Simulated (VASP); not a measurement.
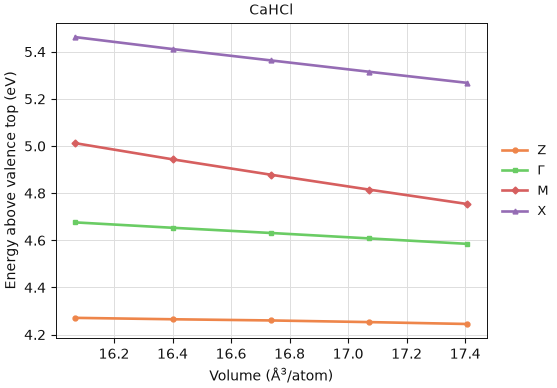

Lowest conduction level at each named k point, counted from the valence-band top at Z.

System: CaHCl, space group P4/nmm (No. 129), 6 atoms in the cell. The cell is scaled at fixed shape and fractional positions. At 16.74 Å³/atom, a = 3.818 Å, c = 6.890 Å (tetragonal axes). Method: r2SCAN, VASP PAW PBE potentials, release 64 (Ca_sv, Cl, H), no spin polarisation, no spin-orbit coupling, 6×6×4 k mesh, 520 eV cutoff, Gaussian smearing of 0.02 eV (VASP).

### How does each level move from 16.07 Å³/atom to 17.41 Å³/atom?

Z stays within 0.03 eV, Γ falls by 0.10 eV, M falls by 0.26 eV and X falls by 0.19 eV.

### What are the deformation potentials dE/d ln V?

Straight lines against ln V have slopes of −0.3 eV at Z, −1.1 eV at Γ, −3.2 eV at M and −2.4 eV at X.

### Which of these conduction levels is lowest, and does that change?

The lowest is the one at Z, over the whole range, so among these points the gap stays direct.

The values:
| volume | Z (eV) | Γ (eV) | M (eV) | X (eV) |
| --- | --- | --- | --- | --- |
| 16.07 Å³/atom | 4.27 | 4.68 | 5.01 | 5.46 |
| 16.40 Å³/atom | 4.27 | 4.65 | 4.94 | 5.41 |
| 16.74 Å³/atom | 4.26 | 4.63 | 4.88 | 5.36 |
| 17.07 Å³/atom | 4.25 | 4.61 | 4.81 | 5.31 |
| 17.41 Å³/atom | 4.25 | 4.58 | 4.75 | 5.27 |

The PAW data sets were made with another functional. LDA, GGA and most meta-GGA functionals understate gaps.

Run times: 5 timed runs behind this (r2SCAN equation of state; inputs of 6 atoms) took 79 s to 1.9 min of wall time each (median 90 s), on 2 MPI ranks of Intel Xeon 6975P-C (Granite Rapids). Launch command: `mpirun -np 2 vasp_std > vasp.out`. The hosts were shared with other jobs, which can slow a run.
